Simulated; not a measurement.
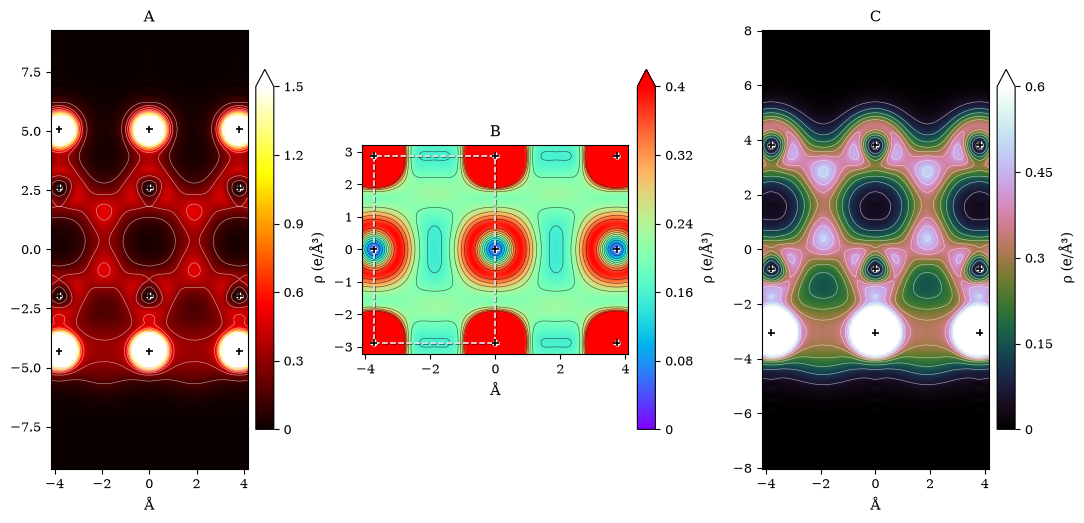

The valence pseudo-density of 3 systems, each on a plane through atoms (crosses mark nuclei in the plane).

Method: DFT PBEsol, scalar-relativistic, plane waves, PAW.

System 1: Si2Ni (slab), the (010) plane of the calculation cell, a cut from vacuum to vacuum. Relaxed with some atoms held in place (force components of up to 0.7 eV/Å remain on those); computed without spin polarisation.

```xyz
9
Lattice="3.8123 0.0000 0.0000 -1.9062 3.3016 0.0000 0.0000 0.0000 24.7818" Properties=species:S:1:pos:R:3 pbc="T T T"
Si    0.0000    0.0000    8.4999
Ni    1.9062    1.1005    9.2781
Si    0.0000    2.2010   10.0565
Si    1.9062    1.1005   11.6128
Ni    0.0000    2.2010   12.4011
Si    0.0000    0.0000   13.1812
Si    0.0000    2.2010   14.7534
Ni    0.0000    0.0000   15.4740
Si    1.9062    1.1005   16.1592
```

System 2: ZnSi6Ni3 (slab), the (100) plane of the calculation cell, a cut from vacuum to vacuum. Relaxed with some atoms held in place (force components of up to 0.6 eV/Å remain on those); computed without spin polarisation.

```
CELL_PARAMETERS angstrom
3.81230 0.00000 0.00000
-1.90615 3.30155 0.00000
0.00000 0.00000 26.78183
ATOMIC_POSITIONS crystal
Si 0.00000 0.00000 0.31738
Ni 0.66667 0.33333 0.34644
Si 0.33333 0.66667 0.37549
Si 0.66667 0.33333 0.43360
Ni 0.33333 0.66667 0.46295
Si 0.00000 0.00000 0.49190
Si 0.33333 0.66667 0.55118
Ni 0.00000 0.00000 0.57720
Si 0.66667 0.33333 0.60430
Zn 0.66667 0.33333 0.69669
```

System 3: TiSi, the (011) plane of the conventional cell. Space group Cmmm; a structure from a database of computed crystals, not necessarily the ambient phase; changed on purpose from its base cell (strain +0.030 along x and y, -0.015 along z, atoms carried along); computed pressure about −9 GPa in this cell; computed without spin polarisation.

```yaml
crystal:
  lattice:
    - [3.74133, 0.00000, 0.00000]
    - [0.00000, 4.36231, 0.00000]
    - [0.00000, 0.00000, 3.74687]
  atoms:
    - { symbol: Ti, position: [0.00000, 0.50000, 0.00000] }
    - { symbol: Ti, position: [0.50000, 0.00000, 0.00000] }
    - { symbol: Si, position: [0.00000, 0.00000, 0.50000] }
    - { symbol: Si, position: [0.50000, 0.50000, 0.50000] }
```

> Which map belongs to which system?

Panel A is system 2, ZnSi6Ni3: the plane holds Ni, Si and Zn. Zn–Si (2.47 Å): the density is about 0.39 e/Å³ at the midpoint. Panel B is system 3, TiSi: the plane holds Ti and Si. Ti–Si (2.88 Å): ρ at the midpoint is about 0.21 e/Å³. Panel C is system 1, Si2Ni: the plane holds Ni and Si. Si–Ni (2.33 Å): the density is about 0.47 e/Å³ at the midpoint.

Wall time of the runs: PBEsol single point (2 atoms), 20 s on one thread; PBEsol relaxation (2 runs, 9 to 10 atoms), 45 to 59 s each on 2 threads. They ran on various AMD EPYC and Intel Xeon processors. Launch command of the longest: `dft run input.yaml --threads 2 --pin off --max-ram 5120MiB --backend cpu --events-out ev --progress --plain --runs-dir out`. Each time covers all that its run computed. The hosts were shared, and the program was a development build.
